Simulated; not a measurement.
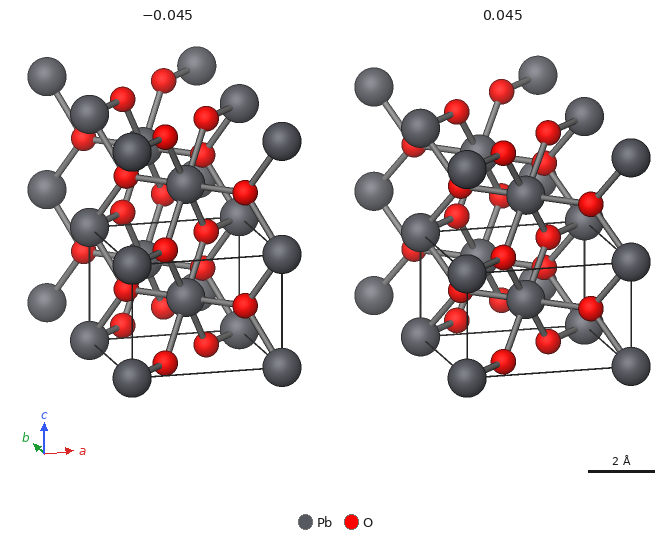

Solid PbO2 (set up in P4_2/mnm), under biaxial strain in the a–b plane (c and atoms relaxed), with energies (extrapolated to zero smearing) counted from the relaxed crystal, which is the row at zero. The picture shows the first and the last member. A ball-and-stick model of the cell of the calculation, repeated 1 × 2 × 2 with one cell outlined, seen slightly off an axis.

Computed with an electronic-structure code: DFT PBEsol, scalar-relativistic, plane waves, PAW. (plane-wave cutoff 420 eV; k-point mesh 8 × 8 × 10; occupations gaussian; smearing width 0.1 eV; no spin polarisation; force threshold 0.008 eV/Å)

```tsv
strain	energy (meV/atom)	a (Å)	c (Å)
−0.045	26.98	4.772	3.578
−0.03	?	?	?
−0.015	3.03	4.922	3.460
0.0	0.00	4.997	3.412
0.015	2.82	5.072	3.369
0.03	11.17	5.147	3.333
0.045	24.66	5.222	3.302
```

### One row is withheld. What does the calculation give there?

A parabola through three neighbouring rows (−0.045, −0.015, 0.0) gives, with Lagrange weights, (0.3333)(26.98) + (1.0000)(3.03) + (−0.3333)(0.00) = 12.02 meV/atom. The calculation gives 12.02 meV/atom (a = 4.847 Å, c = 3.516 Å). The estimate is right to the digits shown. From the first member to the last: O–Pb 2.086 → 2.284 Å, O–Pb 2.205 → 2.170 Å.

The whole series:

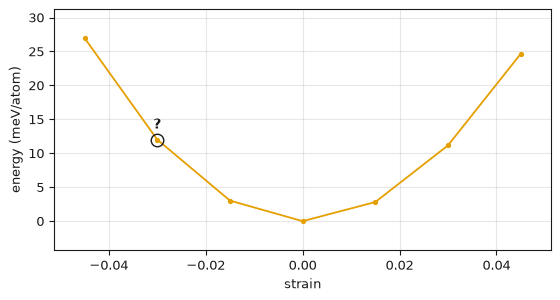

Wall time of the runs with 6 atoms in the input, where recorded: PBEsol single point, 16 s; PBEsol cell relaxation (6 runs), 95 s to 2.1 min each. They ran on one thread of Arm Neoverse V1. Launch command: `dft run input.yaml --threads 1 --pin off --max-ram 2560MiB --backend cpu --events-out ev --progress --plain --runs-dir out`. This isn't a like-for-like benchmark. The hosts were shared, and the program was a development build.
